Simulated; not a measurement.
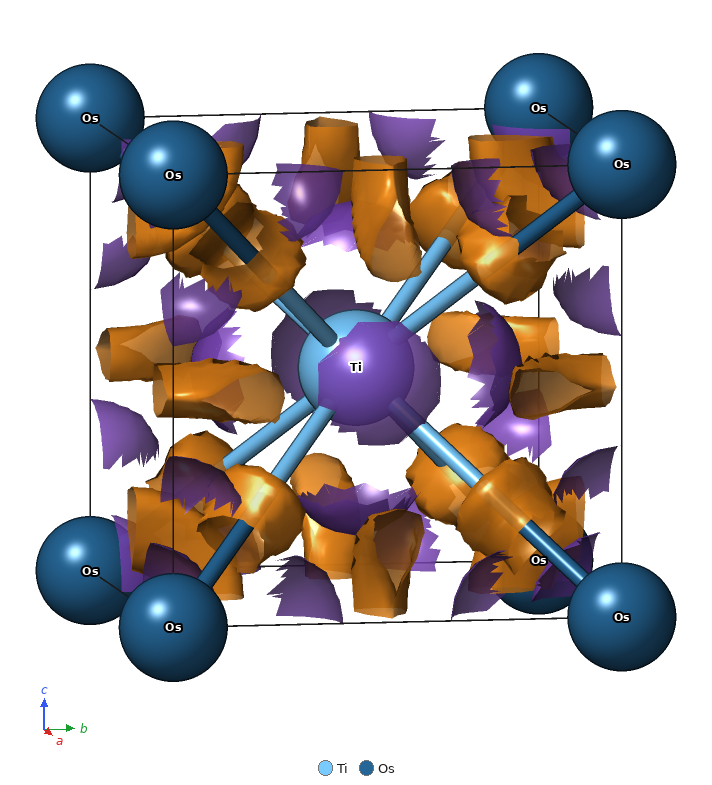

TiOs. Bonding charge density, ρ(crystal) − Σ ρ(neutral atoms): orange surfaces at +0.04 and purple ones at −0.04 e/Å³, in the conventional cell seen slightly off an axis (the regions close to the nuclei are left out). Cores are masked to 1.0 Å (Ti) and 0.9 Å (Os).

Space group Pm-3m.

The calculation used DFT r2SCAN, scalar-relativistic, plane waves, PAW.

In a PAW calculation such maps are meaningful between the atoms, not at the nuclei.

**Describe the bonding charge.**

Os–Ti (2.67 Å): Δρ is +0.05 e/Å³ at the midpoint.
Ti–Ti (3.08 Å): Δρ is about zero at the midpoint.
Os–Os (3.08 Å): Δρ is +0.04 e/Å³ at the midpoint.
Over the whole cell, outside the masked cores, the largest gain lies at the edge of the masked core of Os, and the largest loss lies there too, in other directions.
The rearranged charge, half the integral of |Δρ|, is about 0.29 e an atom.
Bader charges: Ti +1.53 and Os −1.53 e. Among metals such charges hang on how the charge between the atoms is shared out.

Run time: the run behind this (2 atoms in its input) took 30 s of wall time on one thread of Arm Neoverse N1, with a peak memory of 0.41 GiB. The command was `dft run input.yaml --threads 1 --pin off --max-ram 2560MiB --backend cpu --events-out ev --progress --plain --runs-dir out`. The host was shared, and the program was a development build.
